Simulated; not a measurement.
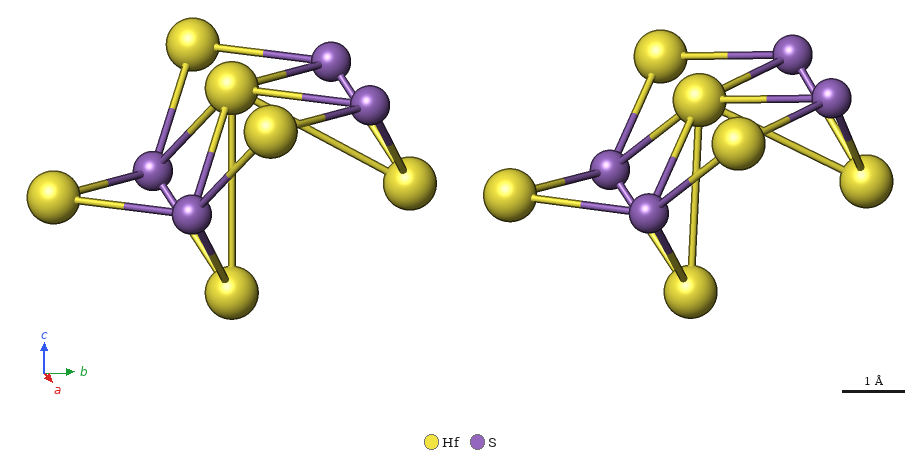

Two geometries of a slab of composition HfS (cut from the P-6m2 phase), drawn at one scale. One is the start of a relaxation, the other its converged end. A ball-and-stick model of the atoms within 4.2 Å of the atom that moves most (axes of the 2 × 1 repeat of the cell, outlined in the plane, without the vacuum), seen slightly off an axis.

All numbers below come from an electronic-structure code, DFT PBE, scalar-relativistic, plane waves, PAW. Set-up: plane-wave cutoff 420 eV; k-point mesh 10 × 6 × 1; occupations gaussian; smearing width 0.1 eV; no spin polarisation; dipole correction; atoms relaxed in a fixed cell; force threshold 0.02 eV/Å; at most 60 steps.

**Which one is relaxed?**

The right one is the relaxed one. Case: (1 1 0) slab, atoms relaxed. The slab is the (1 1 0) face of HfS. The largest moves relative to the layer's centre, 0.24 Å, are those of Hf atoms. By element the largest moves are Hf 0.24 Å, S 0.12 Å. The cell stays as it was. Some distances before and after: Hf–Hf 3.399 → 3.117 Å, Hf–Hf 3.399 → 3.182 Å, Hf–S 2.613 → 2.554 Å, Hf–Hf 3.399 → 3.454 Å. Bond angles that change, for instance: S–Hf–S 135.9° → 149.3°, Hf–Hf–S 90.0° → 99.1°, Hf–Hf–S 90.0° → 97.6°. After 3 accepted moves (4 points after the start) the energy has fallen by 0.403 eV per cell of the calculation. Largest force component: 1.1 eV/Å at the start, 0.013 eV/Å at the end. 1 step only repeated the SCF at the same geometry. The run took 8.4 min on 1 thread of Intel(R) Xeon(R) 6975P-C (Granite Rapids), on a shared host, peak memory 1.6 GiB.
